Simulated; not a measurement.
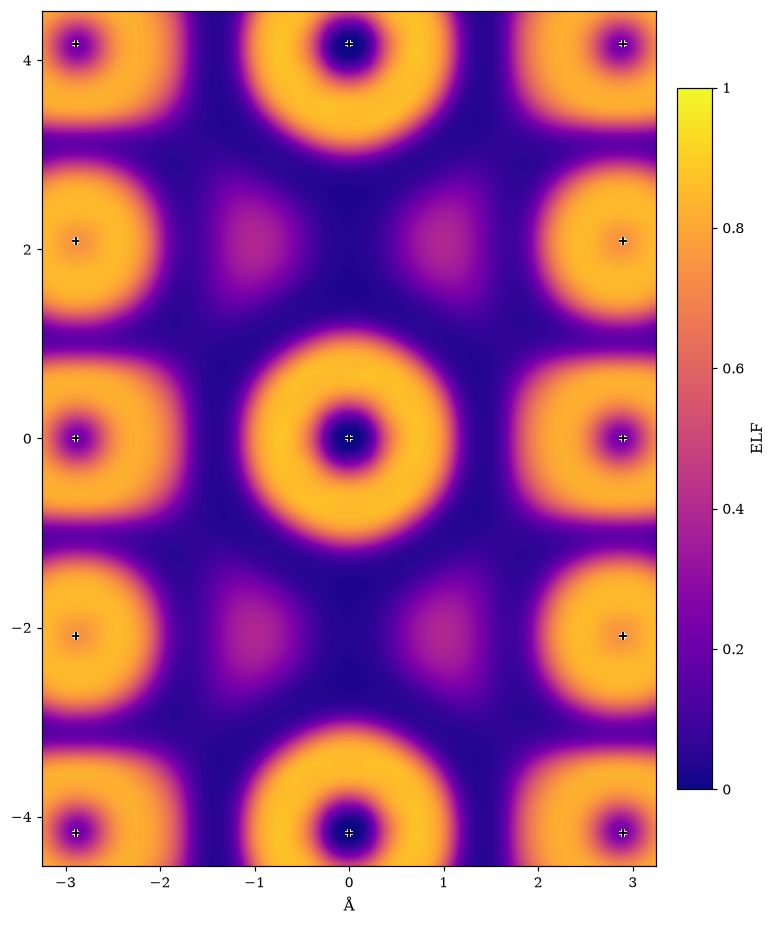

The electron localisation function on a plane through atoms (crosses mark nuclei in the plane).

Theory: DFT PBE, scalar-relativistic, plane waves, PAW.

Candidates:
A. SrHfO3, a = 5.79 Å, b = 5.79 Å, c = 8.35 Å, α = 90.00°, β = 90.00°, γ = 90.00°. Space group I4/mcm; a structure from a database of computed crystals, not necessarily the ambient phase.
B. Ge, a = 5.76 Å, b = 5.76 Å, c = 5.76 Å, α = 90.00°, β = 90.00°, γ = 90.00°. Space group Fd-3m.
C. InTe (slab), a = 7.09 Å, b = 7.09 Å, c = 28.86 Å, α = 90.00°, β = 90.00°, γ = 118.69°. 

> Which candidate gave the map?

Candidate A: SrHfO3 on the (010) plane of the conventional cell, which holds Sr, Hf and O. Hf–O (2.09 Å): the ELF peaks at about 0.85 in the valence shell of O, 0.6 Å from its nucleus, and drops to about 0.15 between the two atoms: no localised pair shows between them. Sr–O (2.89 Å): the ELF is about 0.05 at the midpoint (an ionic contact with no shared pair).

Run times: 3 timed runs behind this (inputs of 2 to 20 atoms) needed 4 s to 27 min of wall time each, on 2 to 8 threads of various Arm Neoverse and Intel Xeon processors. The hosts were shared, and the program was a development build.
